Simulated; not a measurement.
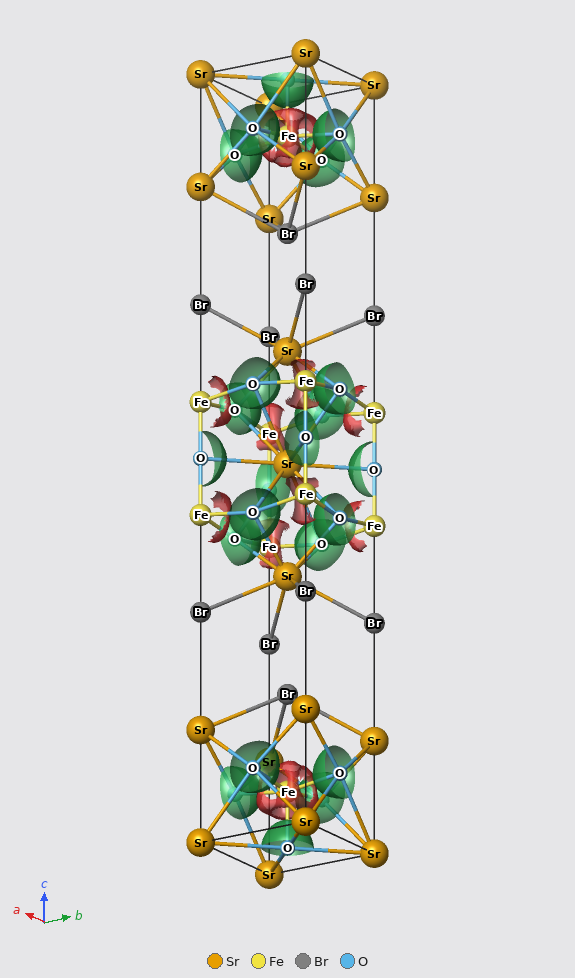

*Sr₃Fe₂Br₂O₅. Density of the crystal less the sum of free-atom densities: green surfaces at +0.08 and red ones at −0.08 e/Å³, in the conventional cell seen at an oblique angle (the regions close to the nuclei are left out). Cores are masked to 1.0 Å (Sr), 0.9 Å (Fe), 0.8 Å (Br) and 0.6 Å (O).*

Space group I4/mmm; not relaxed (largest force 0.6 eV/Å); the calculation finds a residual pressure of about 5 GPa at this fixed cell; spin-polarised. Net moment 10.0 μB in the 12-atom cell of the calculation; other magnetic orders weren't tried. Effective Hubbard U: 5.3 eV on Fe d. Another magnetic order may lie lower.

All numbers below come from DFT PBE+U, scalar-relativistic, plane waves, PAW.

In a PAW calculation such maps are meaningful between the atoms, not at the nuclei.

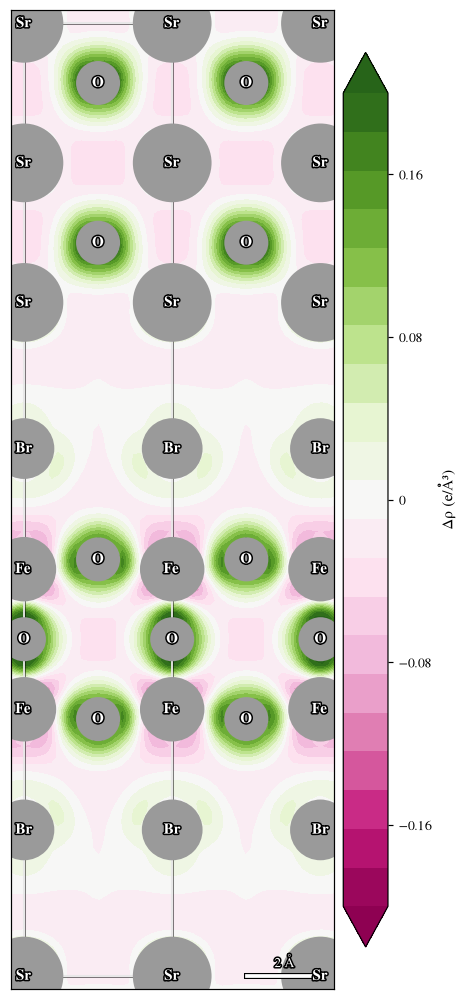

The same field as a map on the (010) plane of the conventional cell, with grey discs over the atomic cores.

### Where does charge go when the atoms form this crystal?

Fe–O (1.87 Å): Δρ is +0.06 e/Å³ at the midpoint (close to a masked core, so read it with care). O–Sr (2.54 Å): Δρ is +0.017 e/Å³ at the midpoint (close to a masked core, so read it with care). Br–Sr (3.11 Å): Δρ is +0.010 e/Å³ at the midpoint, so little or no bond charge builds up halfway (this contact isn't in the plane drawn). Fe–Sr (3.35 Å): Δρ is −0.03 e/Å³ at the midpoint (this contact isn't in the plane drawn). Over the whole cell, outside the masked cores, the largest gain lies at the edge of the masked core of O, and the largest loss lies at the edge of the masked core of Fe. In all about 0.24 e an atom is rearranged against the free atoms. Bader charges: Sr +1.53 to +1.59, Fe +1.80, Br −0.76 and O −1.35 e.

### Does the calculation give a gap?

It is gapped, with a Kohn–Sham gap of 0.58 eV on the k-point mesh.

The SCF state may not be the lowest one: other magnetic or orbital orders weren't excluded.

Cost: the run behind this (12 atoms in its input) took 86 s (wall time) on 4 threads of Arm Neoverse N1, with a peak memory of 1.2 GiB. Command: `dft run input.yaml --threads 4 --pin off --max-ram 8192MiB --backend cpu --events-out ev --progress --plain --runs-dir out`. The host was shared with other jobs. The program was a development build.
